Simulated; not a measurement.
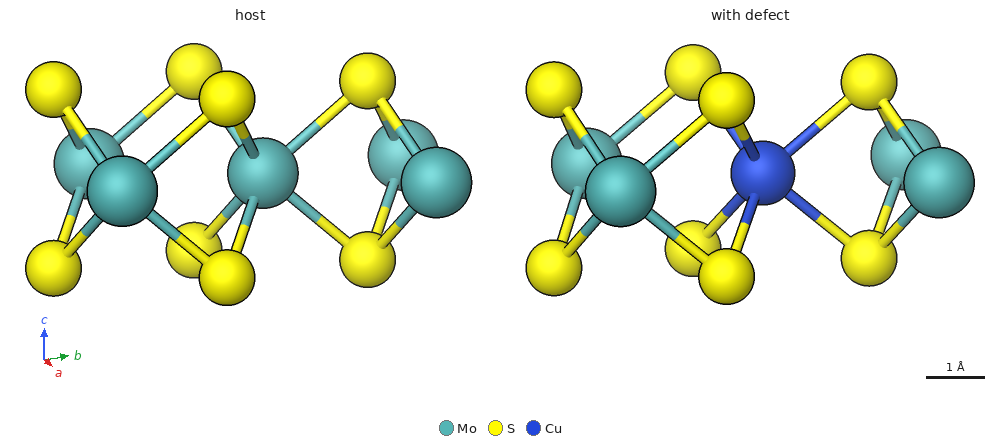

Left: perfect MoS$_{2}$. Right: the same region with one point defect, after relaxing the atoms in a supercell of 39 sites. A ball-and-stick model of the atoms within 4.6 Å of one point, in a slice 4.2 Å thick across the line of sight, seen slightly off an axis.

Method: DFT PBE, scalar-relativistic, plane waves, PAW. Set-up: plane-wave cutoff 420 eV; k-point mesh 2 × 2 × 2; occupations gaussian; smearing width 0.01 eV; mesh shifted by (0.5, 0.5, 0.5); collinear spin. The cell is small and the k-mesh coarse, so the numbers are rough. The axes drawn are those of the host's conventional cell.

> Which defect is it?

A molybdenum atom is replaced by copper.

The charge state of the cell is 0.

> What does the relaxation do around it?

In the host the Mo atom has 6 S at 2.41 Å; the Cu atom ends with 6 S at 2.42 Å. Of the host's atoms, a molybdenum atom moves furthest from its site, by 0.06 Å. The cell's net moment is 5.00 μB. Relaxing the atoms from the host's sites lowers the energy by 0.10 eV. At a tolerance of 0.02 Å the relaxed supercell has space group R3.

Wall time of the runs with 39 atoms in the input, where recorded: PBE single point, 65 s; PBE relaxation, 10 min. They ran on 4 threads of AMD EPYC (Zen 3). This isn't a like-for-like benchmark. The machines were shared, so the times are rough. The program was a development build.
